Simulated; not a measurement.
System: TaRu, space group Pm-3m (No. 221).

Structure:
```xyz
2
Lattice="3.1870 0.0000 0.0000 0.0000 3.1870 0.0000 0.0000 0.0000 3.1870" Properties=species:S:1:pos:R:3 pbc="T T T"
Ta    1.5935    1.5935    1.5935
Ru    0.0000    0.0000    0.0000
```

Input of one of the runs behind the figure:
```
crystal:
  lattice:
    - [3.1975881176, 0.0, 0.0]
    - [0.0, 3.1975881176, 0.0]
    - [0.0, 0.0, 3.1975881176]
  atoms:
    - { symbol: Ta, position: [0.5, 0.5, 0.5] }
    - { symbol: Ru, position: [0.0, 0.0, 0.0] }
kpoints:
  mp_grid: { grid: [13, 13, 13] }
scf:
  occupations: { method: fermi_dirac, width: 0.03 }
hamiltonian:
  xc: lda
  pseudopotentials: { kind: all_electron, datasets: crystal }
output:
  forces: true
  stress: true
  eigenvalues: true
  efg: { contact_densities: true }
```

Run as:
```bash
dft run input.yaml --threads 1 --pin off --max-ram 3072MiB --backend cpu --events-out ev --progress --plain --runs-dir out
```

Method: periodic Kohn-Sham DFT of a crystal at fixed atoms, scaled to the stated factor times the given cell; pressure positive in compression. Level: LDA.

method all-electron PAW; relativity scalar; k mesh 13×13×13; occupations Fermi–Dirac; smearing width 0.03 eV; nucleus Gaussian.

V(given) is 16.19 Å³/atom.

Predict the pressure against V/V(given). The V/V(given) takes the values 0.94, 0.96, 0.98, 0.99, 1.01, 1.02, 1.04, 1.06.

The pressure falls from −1.0 GPa at V/V(given) 0.94 to −26.9 GPa at 1.06.

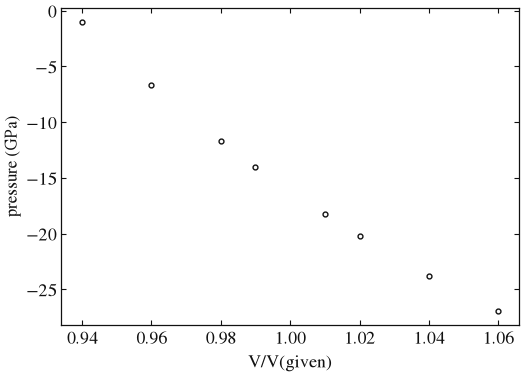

Limits of the calculation: no spin-orbit coupling on heavy atoms; the volumes run don't bracket the minimum of the energy, so any equilibrium value is extrapolated.

Run times: 7 timed runs behind this (inputs of 2 atoms) took 19 to 25 s of wall time each (median 20 s), on one thread of Arm Neoverse V2. The hosts were shared, and the program was a development build.
